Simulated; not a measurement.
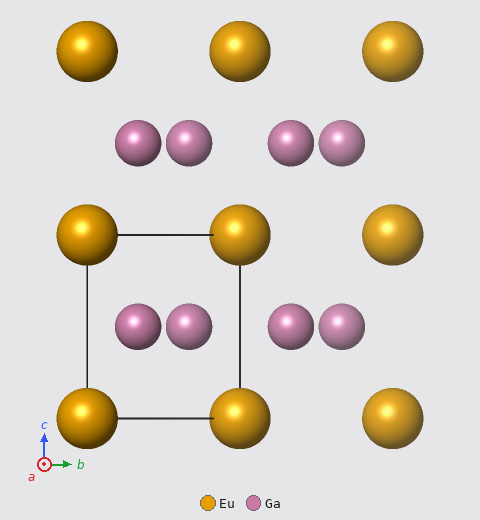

Projection along an edge of the hexagonal mesh, stacking direction c upwards. Every atom sits on one of the three columns of the mesh; call them A, B, C in the order in which they first turn up. The sequence starts with the first layer at or above the cell's origin.

The compound is EuGa₂ (space group P6/mmm, No. 191), taken as a calculation's input that goes back to an entry of the Crystallography Open Database (an earlier step may have relaxed or displaced it).

> List the layers of one repeat.

Eu(A) – Ga(B)+Ga(C) (two layers in 4.52 Å).

Cost: the run behind this (3 atoms in its input) took 4.1 min of wall time on one thread (processor not recorded). The program was a development build.
